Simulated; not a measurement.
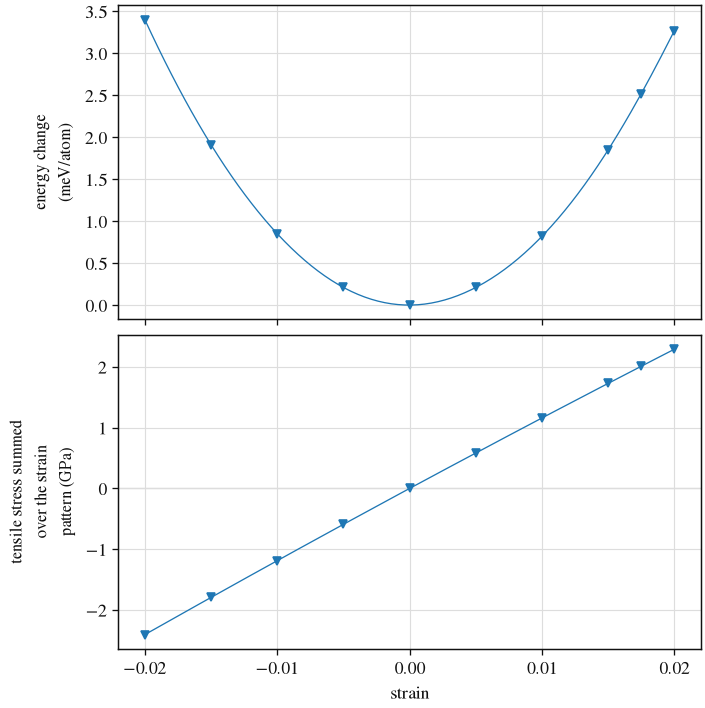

Caption: Energy change and tensile stress summed over the strain pattern against strain for GaAs, space group F-43m (No. 216).

The energy change is 3.40 meV/atom at strain −0.0200 and 3.27 meV/atom at 0.0200; the lowest computed point is at strain 0.0000 (0.00 meV/atom), and no other minimum shows. The tensile stress summed over the strain pattern rises from −2.408 GPa at strain −0.0200 to 2.289 GPa at 0.0200, and changes sign near 0.0000. The slope of stress against strain at the start, which at zero pressure is the clamped-ion constant C33, is 117 GPa. The tensile stress at start is −0.002 GPa.

Method: homogeneous strain of a crystal along one Voigt pattern with engineering shear, fractional coordinates fixed, by plane-wave density functional theory with PAW datasets, free energies less that of the undisturbed cell; scalar-relativistic. Level: r2SCAN, no spin polarisation.

- wave cutoff: 500 eV
- k mesh: 8×8×8
- occupations: Gaussian
- smearing width: 0.05 eV
- k shift: (0, 0, 0) (mesh steps)
- start: relaxed
- strain pattern: (0, 0, 1, 0, 0, 0) (xx yy zz yz xz xy with engineering shear)

The given structure:
```yaml
crystal:
  lattice:
    - [0.00000, 2.83320, 2.83320]
    - [2.83320, 0.00000, 2.83320]
    - [2.83320, 2.83320, 0.00000]
  atoms:
    - { symbol: Ga, position: [0.00000, 0.00000, 0.00000] }
    - { symbol: As, position: [0.75000, 0.75000, 0.75000] }
```

Time and hardware: 10 of the runs behind this (r2SCAN single point; inputs of 2 atoms) took 5.6 to 14 s of wall time each (median 11 s), on one thread of Arm Neoverse V1. Launch command: `dft run input.yaml --threads 1 --pin off --max-ram 2560MiB --backend cpu --events-out ev --progress --plain --runs-dir out`. The hosts were shared with other jobs. The program was a development build.
